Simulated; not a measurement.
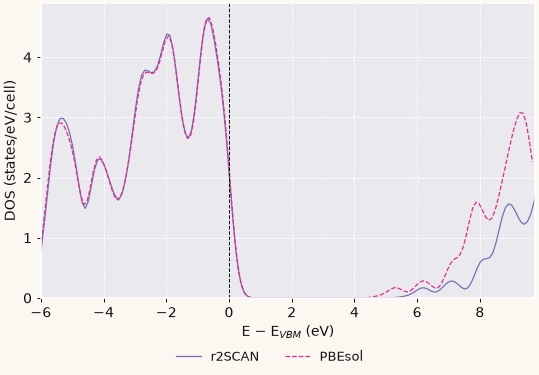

Total densities of states of Al₂O₃, space group P-6m2 (No. 187), 5 atoms in the cell (a = 2.884 Å, c = 9.337 Å (hexagonal axes)), by two methods on the same cell. The DOS curves are built from the levels of the k mesh with Gaussians 0.55 eV wide, which also blur the band edges; ripples of that width can come from the mesh. Each is counted from its own valence-band top.

**How do the methods compare?**

r2SCAN gives a gap of 5.65 eV and PBEsol gives a gap of 4.77 eV.

Settings. r2SCAN: all-electron LAPW, no spin polarisation, no spin-orbit coupling, 11×11×3 k mesh, Fermi-Dirac smearing of 0.05 eV. PBEsol: all-electron LAPW, no spin polarisation, no spin-orbit coupling, 11×11×3 k mesh, Fermi-Dirac smearing of 0.05 eV.

Gaps are the smallest over all k points computed. The cell is at −4 GPa in r2SCAN and −3 GPa in PBEsol. LDA, GGA and most meta-GGA functionals understate gaps. The usual form of Al2O3 is corundum.

Wall time of the runs with 5 atoms in the input: PBEsol band structure, 29 s; r2SCAN band structure, 33 s. They ran on 4 threads of Intel Xeon at 2.5 GHz (Skylake/Cascade Lake). This isn't a like-for-like benchmark. The hosts were shared with other jobs. The program was a development build.
